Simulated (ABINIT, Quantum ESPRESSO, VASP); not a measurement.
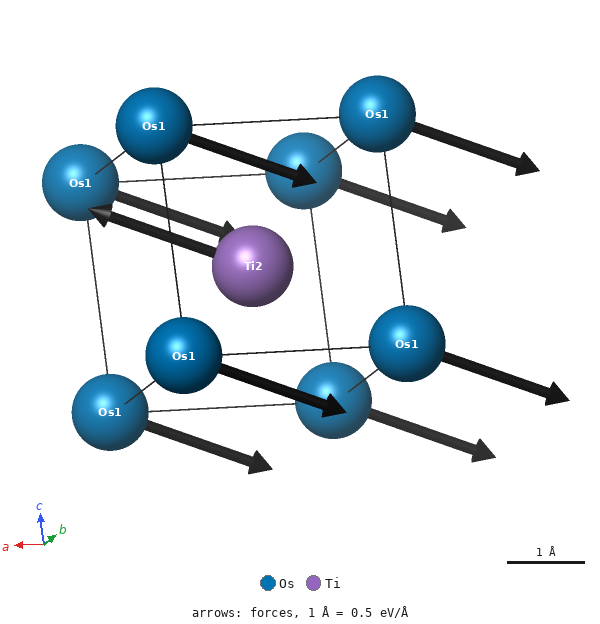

TiOs (2 atoms) with its atoms moved off their places at random, by some hundredths of an ångström. The arrows are the forces from ABINIT (JTH PAW PBE v2.0). The parent cell is a structure as deposited in the Crystallography Open Database.

```
Os Ti
1.0
     3.08000    0.00000    0.00000
     0.00000    3.08000    0.00000
     0.00000    0.00000    3.08000
Os Ti
1 1
Direct
  0.01376 0.01004 0.00336
  0.47729 0.51342 0.48731
```

The same cell was run in three programs or potential sets. Alike in all runs: functional PBE; k mesh 9 × 9 × 9 on the run's cell of 2 atoms; occupations fermi-dirac, width 0.05 eV; no spin polarisation; no spin-orbit coupling. The table gives the Cartesian components of the force on Os1; with the net force removed, that on Ti2 is equal and opposite.

```tsv
program	Fx on Os1 (eV/Å)	Fy on Os1 (eV/Å)	Fz on Os1 (eV/Å)
ABINIT (JTH PAW PBE v2.0)	-0.818	0.077	-0.365
Quantum ESPRESSO (SSSP 1.3 efficiency)	-0.823	0.078	-0.368
VASP (PBE potentials, release 64 Os, Ti_sv)	?	?	?
```

What does VASP (PBE potentials, release 64 Os, Ti_sv) give?

(-0.819, 0.077, -0.366) eV/Å on Os1. The medians of the other rows are -0.821, 0.077, -0.366 eV/Å.

How well do the programs agree?

The size of the force spans 0.899 to 0.905 eV/Å. Against the median force vectors, the rows deviate by 0.002 eV/Å rms as a rule and by 0.005 eV/Å at most. With one functional throughout, the spread comes from potentials, basis sets and numerical settings. Deviations count direction as well as size.

Wall time with 2 atoms in the input: PBE single point in Quantum ESPRESSO, 2.6 min on one thread of Arm Neoverse V2. The hosts were shared with other jobs, which can slow a run. The version of Quantum ESPRESSO was 7.5.
